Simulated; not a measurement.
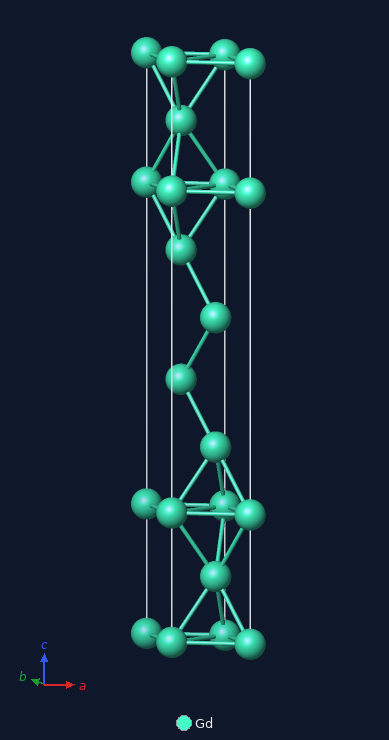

The image is a ball-and-stick drawing of a crystal, viewed slightly off an axis. Lines trace the edges of the conventional unit cell.

Contacts drawn as bonds: Gd–Gd up to 4.13 Å (cut-off distances).

**What is the cell content?**

9 (gadolinium), counting shared atoms by their share.

**What lattice type does the structure have?**

Rhombohedral (trigonal R) lattice; the crystal system is trigonal.

**What is the space group?**

R-3m (No. 166), with Gd on 3a and Gd on 6c.

**Which known structure type is this?**

Α-samarium (9R) type.

**Is the bonded network molecular, chain-like, layered or three-dimensional?**

The bonds build a three-dimensional framework.

It derives from a structure listed in the Materials Project. The cell was then strained or its atoms displaced on purpose. It was run through an electronic-structure code as a DFT input.

Timing: the run behind this (3 atoms in its input) needed 72 s of wall time on 2 threads of Intel Xeon Platinum 8488C (Sapphire Rapids), with a peak memory of 1.2 GiB. The host was shared, and the program was a development build.
